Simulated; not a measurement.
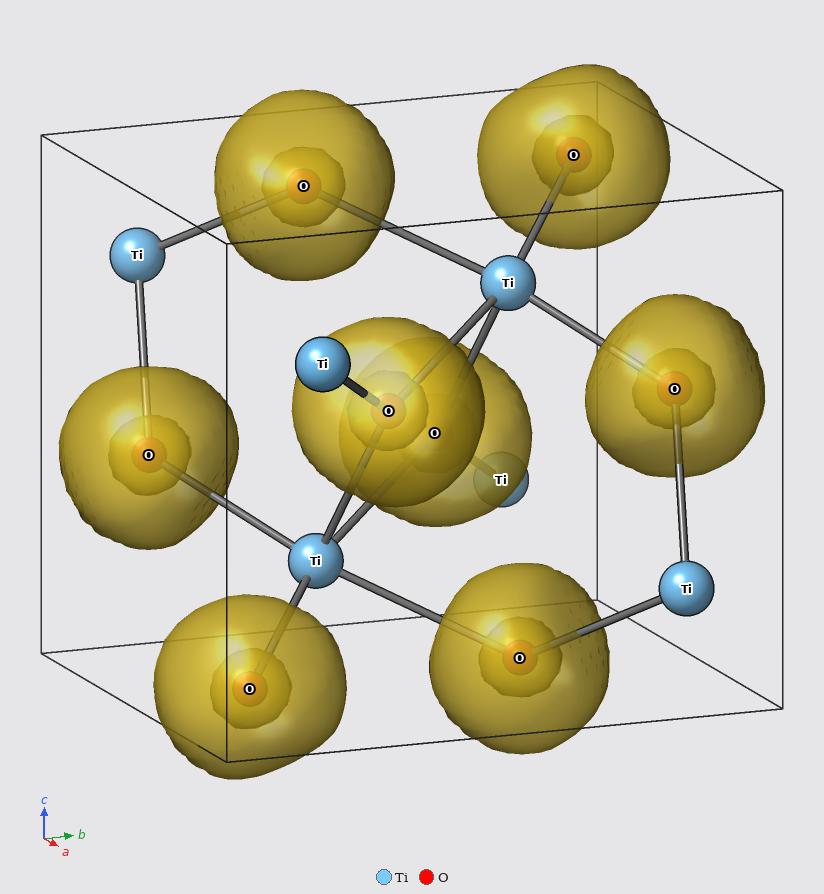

TiO₂. Isosurface of the electron localisation function at 0.7 (yellow), seen slightly off an axis. Only the valence region is drawn (cores and ρ < 0.01 e/Å³ removed). Sticks mark near contacts.

Space group Pbcn; a structure from a database of computed crystals, not necessarily the ambient phase; computed pressure about 4 GPa in this cell.

Computed with Kohn-Sham DFT of a periodic cell, PBE, built-in PAW.

In a PAW calculation such maps are meaningful between the atoms, not at the nuclei.

Question: What do the ELF domains correspond to?

Answer: At this value the surface marks out eight regions wrapped around O (the valence shell of each), counted in one cell of 12 atoms. Any copies at cell faces, edges or corners count once.

Values along the shortest contacts:
Ti–O (1.88 Å): the ELF peaks at about 0.80 in the valence shell of O, 0.6 Å from its nucleus, and is about 0.25 at the midpoint; no shared electron pair shows on this line. Ti–O (1.95 Å): the ELF peaks at about 0.85 in the valence shell of O, 0.6 Å from its nucleus, and is about 0.20 at the midpoint (no localised pair shows between them).

Cost: the PBE single point behind this (12 atoms in its input) took 48 s on 4 threads of Arm Neoverse N1, with a peak memory of 1.1 GiB. Launch command: `dft run input.yaml --threads 4 --pin off --max-ram 11264MiB --backend cpu --events-out ev --progress --plain --runs-dir out`. The host was shared, so the time is rough. The program was a development build.
